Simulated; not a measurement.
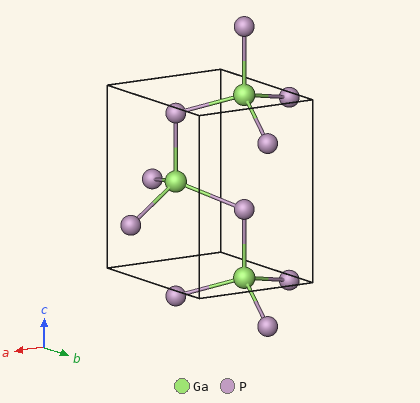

GaP, space group P6_3mc (No. 186), a = 3.842 Å, b = 3.842 Å, c = 6.337 Å, α = 90.00°, β = 90.00°, γ = 120.00°

```
site  Wyckoff       x       y       z
  Ga       2b  0.6667  0.3333  0.5001
   P       2b  0.6667  0.3333  0.8739
```

Source: the geometry relaxed with DFT r2SCAN, scalar-relativistic, plane waves, PAW.

### Compute the Voronoi cell of each site (no radii): faces and volume.

```
site  faces above 1 % of the sphere  volume (Å³)  solid angle by neighbour (%)
  Ga                             11        20.25                     P 92 Ga 8
   P                             11        20.25                     Ga 92 P 8
```

Weighted by multiplicity the volumes add up to the cell volume, 81.0 Å³.

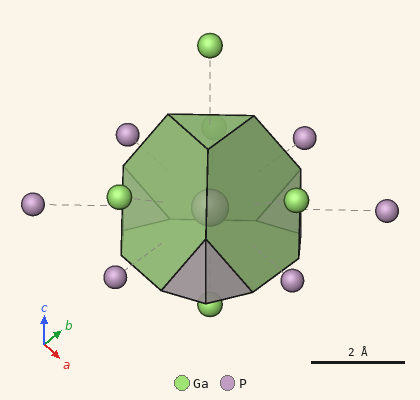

The computed Voronoi cell of P, with the neighbours that bound it.

Run time: a run of the r2SCAN cell relaxation behind this (4 atoms in its input) took 32 s on one thread of Intel Xeon 6975P-C (Granite Rapids), with a peak memory of 0.61 GiB. The host was shared, and the program was a development build.
